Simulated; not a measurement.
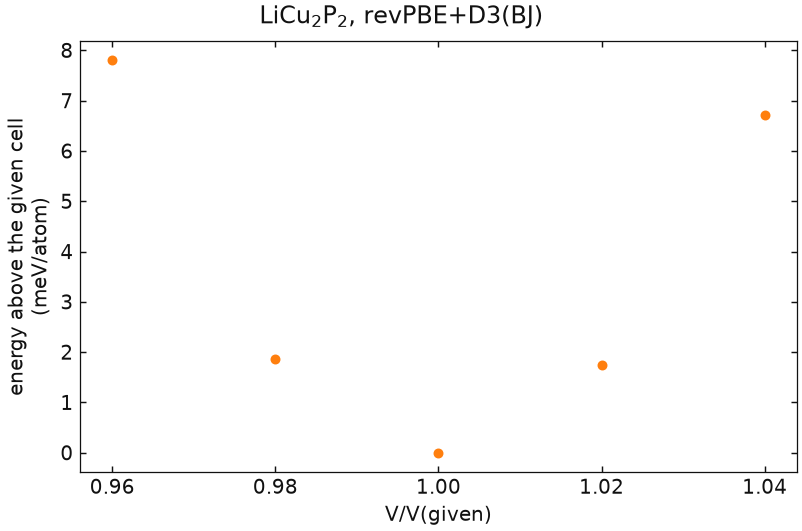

Plotted: energy above the given cell against V/V(given) for LiCu₂P₂, space group I4/mmm (No. 139).

Starting cell:
```cif
data_structure
_symmetry_space_group_name_H-M 'P 1'
_symmetry_Int_Tables_number 1
_cell_length_a 5.4252
_cell_length_b 5.4252
_cell_length_c 5.4252
_cell_angle_alpha 139.551
_cell_angle_beta 139.551
_cell_angle_gamma 58.535
_cell_volume 66.59
loop_
_atom_site_label
_atom_site_type_symbol
_atom_site_fract_x
_atom_site_fract_y
_atom_site_fract_z
_atom_site_occupancy
Li1 Li 0.00000 0.00000 0.00000 1
Cu1 Cu 0.75000 0.25000 0.50000 1
Cu2 Cu 0.25000 0.75000 0.50000 1
P1 P 0.38922 0.38922 0.00000 1
P2 P 0.61078 0.61078 0.00000 1
```

Method: plane-wave density functional theory, PAW datasets, Gaussian smearing 0.05 eV: equation of state, the given zero-pressure cell scaled in volume with shape and atoms relaxed (as far as symmetry leaves them free). Level: revPBE with D3(BJ), no spin polarisation. The state reached is without moments.

- exact exchange fraction: 0
- fraction rule: fixed
- exchange screening: 0 1/Å
- wave cutoff: 420 eV
- k mesh: 8×8×8

V(given) is 13.32 Å³/atom.

From this curve and the settings, what does the calculation give for the pressure at the same points?

The pressure falls from 4.88 GPa at V/V(given) 0.96 to −3.91 GPa at 1.04, and changes sign near 1.00.

```
V/V(given)  pressure (GPa)
      0.96            4.88
      0.98            2.30
      1.00            0.01
      1.02           -2.05
      1.04           -3.91
```

Timing: 5 of the runs behind this (inputs of 5 atoms) took 5.8 to 6.4 s of wall time each (median 6 s), on 4 threads of Arm Neoverse V2. Launch command: `dft run input.yaml --threads 4 --pin off --max-ram 8192MiB --backend cpu --events-out ev --progress --plain --runs-dir out`. The hosts were shared, and the program was a development build.
